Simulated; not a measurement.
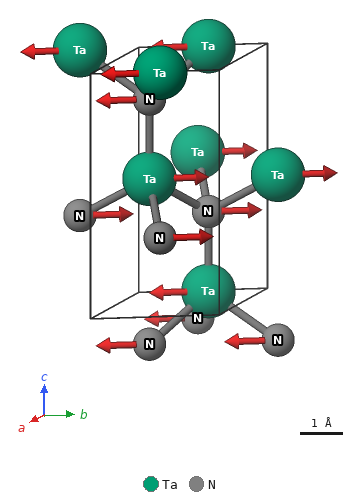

The lowest optical mode of solid TaN, space group P6₃mc (No. 186), at the zone centre. The red arrows give the relative displacements of the atoms. A ball-and-stick model of the cell of the calculation, seen slightly off an axis.

Theory: DFT PBE, scalar-relativistic, plane waves, PAW. Set-up: plane-wave cutoff 420 eV; k-point mesh 18 × 18 × 8; occupations fermi dirac; smearing width 0.15 eV; no spin polarisation.

The frequencies depend somewhat on the k-mesh and the smearing.

**Is this crystal at a minimum with respect to the drawn distortion?**

Yes: this softest mode has a real frequency, and so have all others here. That speaks for this wave vector alone: the rest of the zone wasn't checked in this run. This is the E₂ mode (doubly degenerate; one member of the set is drawn) at 10.5 meV, the lowest optical level, Raman-active by symmetry. All motion is along b; atoms of one kind move against one another, with no net shift of any sublattice; it mainly bends the N–Ta bonds; the kinetic energy is shared as Ta 92 %, N 8 %.

Time and hardware: a run of the PBE phonon calculation behind this took 12 min on one thread of Intel Xeon Platinum 8375C (Ice Lake), with a peak memory of 2.2 GiB. The host was shared, so the time is rough. The program was a development build.
